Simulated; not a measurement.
# Calculations on Ga₂₅N₂₄ and related structures

**1. Relaxation**

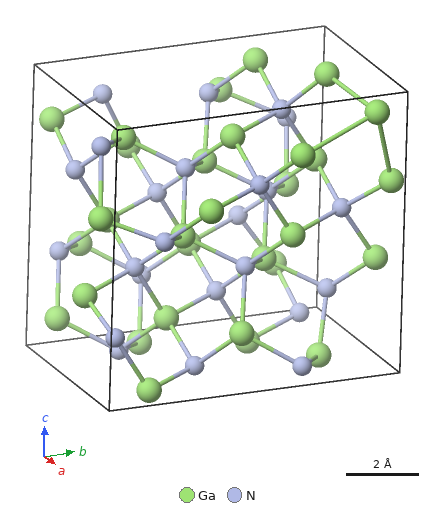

This is the input geometry for a relaxation of a defect cell of composition Ga$_{25}$N$_{24}$ (cell charge +2). A ball-and-stick model of the cell of the calculation, seen slightly off an axis.

Case: Ga interstitial, charge +2, atoms relaxed at the host's cell.

The calculation used an electronic-structure code, DFT PBE, scalar-relativistic, plane waves, PAW.

(plane-wave cutoff 420 eV; k-point mesh 2 × 2 × 2; occupations gaussian; smearing width 0.01 eV; mesh shifted by (0.5, 0.5, 0.5); collinear spin; atoms relaxed in a fixed cell; force threshold 0.025 eV/Å; at most 45 steps)

```xyz
49
Lattice="-3.2184 5.5744 -5.2432 6.4367 0.0000 -5.2432 -3.2184 -5.5744 -5.2432" Properties=species:S:1:pos:R:3 pbc="T T T"
Ga    0.0093   -1.8661   -2.7216
Ga   -1.5935    0.9293   -7.8708
Ga   -1.6208    0.9250   -2.7216
Ga    3.2122   -1.8385   -7.8756
Ga   -0.0139    3.7011   -7.8756
Ga    1.6016    0.9154   -7.8708
Ga    1.6115    0.9411   -2.7216
Ga   -4.6944    1.0064   -7.7032
Ga   -3.1983   -1.8626   -7.8756
Ga    1.4756   -4.5687   -7.7033
Ga    3.2188    3.5622   -7.7032
Ga   -0.0080   -1.8447   -7.8708
Ga    4.8142   -0.9372   -5.4514
Ga   -3.1987    1.8598   -5.2480
Ga    3.2099    1.8402   -5.2480
Ga    1.6077   -0.9205   -5.2723
Ga   -1.5955    4.6378   -5.4514
Ga   -0.0067    1.8525   -5.2723
Ga   -3.2187   -3.7006   -5.4514
Ga    0.0090    1.8690  -10.4616
Ga    1.6141   -0.9423  -10.4616
Ga   -0.0113   -3.7000   -5.2480
Ga   -1.6231   -0.9267  -10.4616
Ga   -1.6010   -0.9320   -5.2723
N    -3.2189    3.6304   -6.0286
N    -1.6092    0.9202   -5.9018
N     4.7535    0.9725   -6.0286
N     3.2055   -1.8641   -5.9002
N     0.0116    3.7081   -5.9002
N     1.6015    0.9335   -5.9018
N    -1.5346   -4.6029   -6.0286
N     1.6194    0.9229  -11.0471
N    -3.2171   -1.8440   -5.9002
N    -1.6089    0.9409  -11.0471
N    -0.0104   -1.8639  -11.0471
N     0.0077   -1.8537   -5.9018
N    -1.6155   -0.9415   -3.3081
N    -3.1975    1.8457   -8.5428
N     3.1972    1.8463   -8.5428
N     1.6068   -0.9349   -8.5040
N     1.6231   -0.9283   -3.3081
N     0.0063    1.8590   -8.5040
N    -0.0076    1.8698   -3.3081
N     3.2209   -3.7211   -8.3987
N    -4.8330   -0.9288   -8.3987
N     0.0003   -3.6920   -8.5428
N     1.6121    4.6499   -8.3987
N    -1.6131   -0.9241   -8.5040
Ga    0.0000    0.0000  -14.4675
```

### Predict the outcome.

After 5 geometry steps the energy has fallen by 0.358 eV per cell of the calculation. Largest force component: 1.1 eV/Å at the start, 0.0048 eV/Å at the end. The largest moves, 0.084 Å, are those of N25, N27, N31, N44, N45 and N47. N47 goes along [2 3 1]. By element the largest moves are N 0.084 Å, Ga 0.072 Å. The lattice vectors keep their values. Some distances before and after: Ga13–N47 2.296 → 2.221 Å, N44–Ga49 2.029 → 1.976 Å, Ga13–Ga49 2.382 → 2.430 Å, Ga4–N44 1.954 → 1.991 Å. Bond angles that change, for instance: Ga13–N27–Ga19 108.8° → 115.9°, N25–Ga13–Ga49 79.8° → 75.6°, Ga19–N44–Ga49 66.5° → 70.5°. The run took roughly 10 core-minutes on a shared host.

Step by step:

```
step  E − E(0), meV/atom  largest force component, eV/Å
   0                0.00                         1.0943
   1               -6.38                         0.3302
   2               -7.18                         0.0941
   3               -7.23                         0.1987
   4               -7.30                         0.0300
   5               -7.30                         0.0048
```

The end point in the same view:

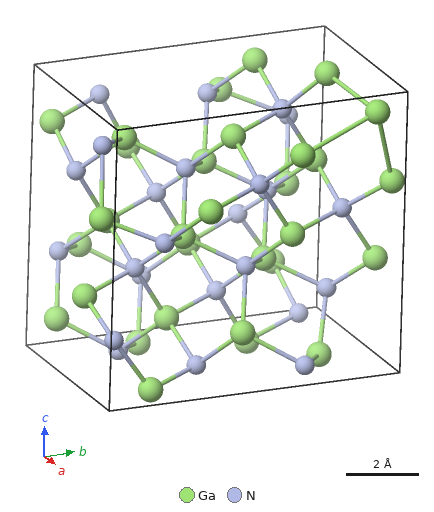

Limits of the set-up: the periodic images lie only 8.3 Å apart, so the values are limited by the cell's size; the cell is charged, on a uniform background, and energies carry no finite-size correction.

**2. Relaxation**

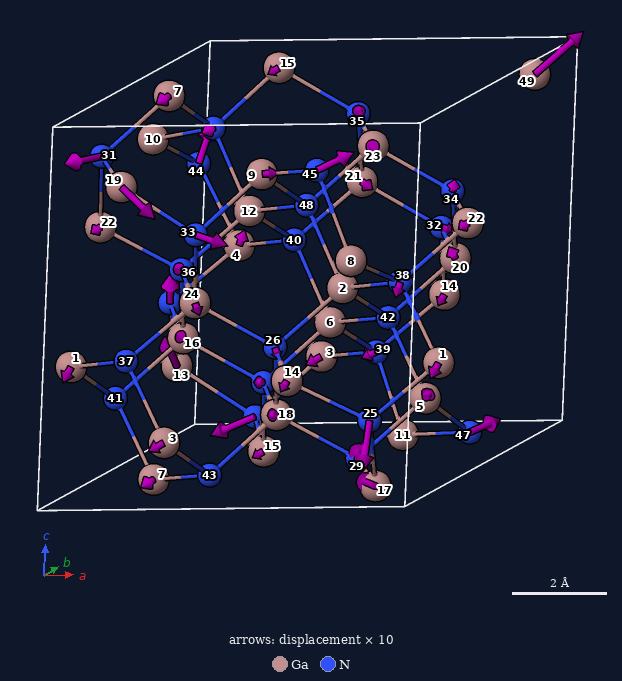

This is a relaxation of a defect cell of composition Ga₂₅N₂₄ (cell charge +3). The starting structure is drawn; purple arrows show the displacements, 10 times their true length.

A ball-and-stick model of the cell of the calculation, seen slightly off an axis.

Case: Ga interstitial, charge +3, atoms relaxed at the host's cell.

The calculation used DFT PBE, scalar-relativistic, plane waves, PAW. (plane-wave cutoff 420 eV; k-point mesh 2 × 2 × 2; occupations gaussian; smearing width 0.01 eV; mesh shifted by (0.5, 0.5, 0.5); no spin polarisation; atoms relaxed in a fixed cell; force threshold 0.025 eV/Å; at most 45 steps)

> What did the optimiser do to the structure, and how much energy did it gain?

A Ga atom moves most: 0.15 Å along [1 1 1]. Largest moves by element: Ga 0.15 Å, N 0.12 Å. The cell stays as it was. Near-neighbour distances that change, for instance: Ga–Ga 2.538 → 2.604 Å, Ga–N 2.221 → 2.159 Å, Ga–N 1.971 → 2.020 Å, Ga–N 1.991 → 2.036 Å. Among the angles between lasting bonds that change: Ga–N–Ga 115.9° → 126.2°, N–Ga–Ga 75.6° → 68.4°, N–Ga–N 111.5° → 105.0°. The energy falls by 0.444 eV per cell of the calculation in 4 geometry steps. Largest force component: 1.2 eV/Å at the start, 0.025 eV/Å at the end. The run took of the order of 4 core-minutes on a shared host.

Limits of the set-up: the periodic images lie only 8.3 Å apart, so the values are limited by the cell's size; the cell is charged, on a uniform background, and energies carry no finite-size correction.

**3. Defect**

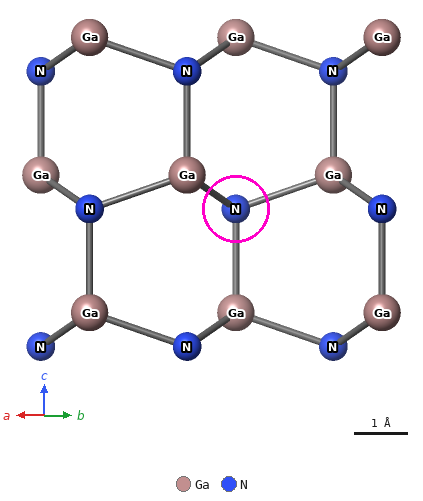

Perfect GaN. Style: ball-and-stick. Shown: the atoms within 4.6 Å of one point, in a slice 3.4 Å thick across the line of sight, along [110].

Computed with an electronic-structure code, DFT PBE, scalar-relativistic, plane waves, PAW. Settings: plane-wave cutoff 420 eV; k-point mesh 2 × 2 × 2; occupations gaussian; smearing width 0.01 eV; mesh shifted by (0.5, 0.5, 0.5); no spin polarisation. The cell is small and the k-mesh coarse, so the numbers are rough. A uniform background neutralises the charged cell. The axes drawn are those of the host's conventional cell.

A nitrogen atom is replaced by gallium at the ringed place, in charge state −2. The supercell has 48 sites, and the atoms are relaxed at the host's cell.

How do the neighbours respond?

Answer. In the host the N atom has 4 Ga at 1.97 to 1.98 Å; the Ga atom ends with 4 Ga at 2.20 to 2.21 Å. Of the host's atoms, a gallium atom moves furthest from its site, by 0.25 Å.

The relaxed defect, seen from the same direction:

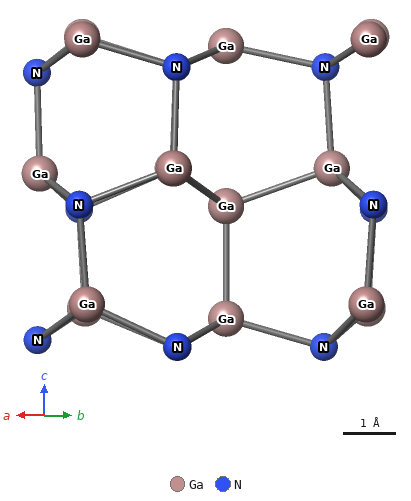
